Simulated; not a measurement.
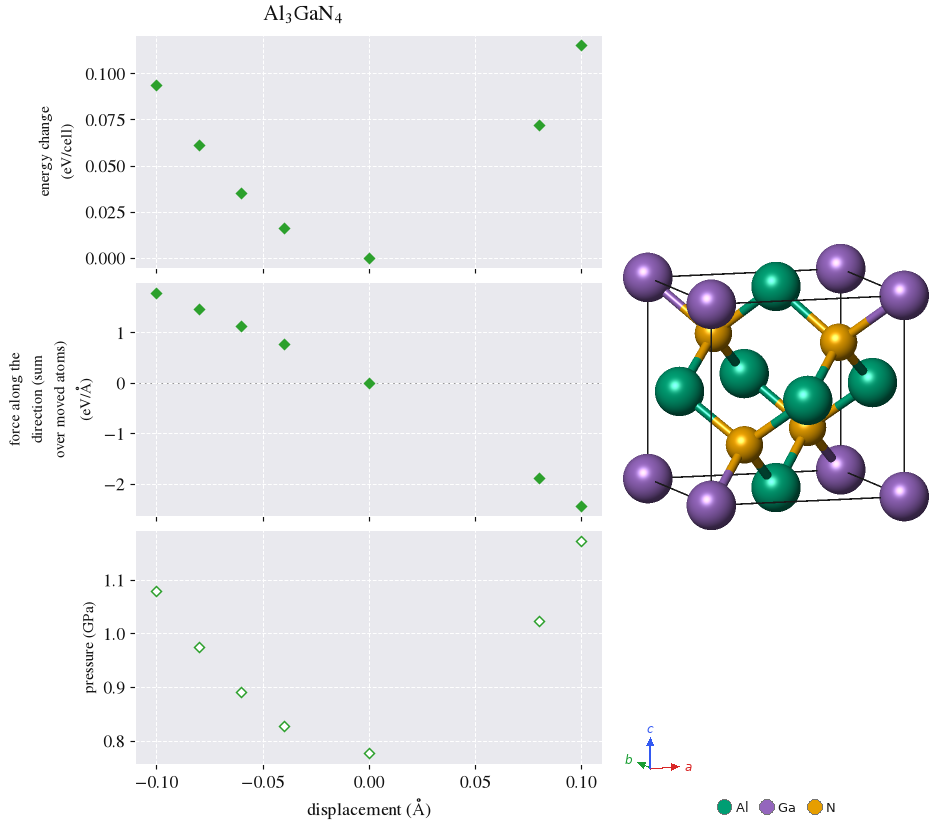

The picture above shows the energy change, force along the direction (sum over moved atoms) and pressure against displacement for Al₃GaN₄, space group P-43m (No. 215). The cell is drawn beside the plot.

Structure:
```xyz
8
Lattice="4.4014 0.0000 0.0000 0.0000 4.4014 0.0000 0.0000 0.0000 4.4014" Properties=species:S:1:pos:R:3 pbc="T T T"
Al    2.2007    2.2007    0.0000
Al    2.2007    0.0000    2.2007
Al    0.0000    2.2007    2.2007
Ga    0.0000    0.0000    0.0000
N     3.2754    3.2754    1.1260
N     3.2754    1.1260    3.2754
N     1.1260    3.2754    3.2754
N     1.1260    1.1260    1.1260
```

How it was computed, with an electronic-structure code: one atom of a crystal moved along a line, all else fixed, by plane-wave density functional theory with PAW datasets, free energies less that of the undisturbed cell, pressure positive in compression; scalar-relativistic. Level: PBEsol, no spin polarisation.

```json
{"setting": "wave cutoff", "value": "420 eV"}
{"setting": "k mesh", "value": "6×6×6"}
{"setting": "occupations", "value": "Gaussian"}
{"setting": "smearing width", "value": "0.05 eV"}
{"setting": "k shift", "value": "(0, 0, 0) (mesh steps)"}
{"setting": "start", "value": "as given"}
{"setting": "moved atom", "value": "1"}
{"setting": "direction", "value": "(0.5682, 0.5682, 0.5953) (Cartesian unit vector)"}
```

The points at displacement −0.02 Å, 0.04 Å and 0.06 Å are left out of the plot. What values does the calculation give there?

```
displacement (Å)  energy change (eV/cell)  force along the direction (sum over moved atoms) (eV/Å)  pressure (GPa)
           -0.02                   0.0040                                                     0.40           0.789
            0.04                   0.0172                                                    -0.88           0.834
            0.06                   0.0397                                                    -1.37           0.911
```

Caveats: reference crystal is not relaxed.

Run times: 10 of the runs behind this (PBEsol single point; inputs of 8 atoms) took 2.4 to 8.3 s of wall time each (median 6.6 s), on 2 threads of Intel Xeon Platinum 8375C (Ice Lake). Launch command: `dft run input.yaml --threads 2 --pin off --max-ram 5120MiB --backend cpu --events-out ev --progress --plain --runs-dir out`. The hosts were shared, so the times are rough. The program was a development build.
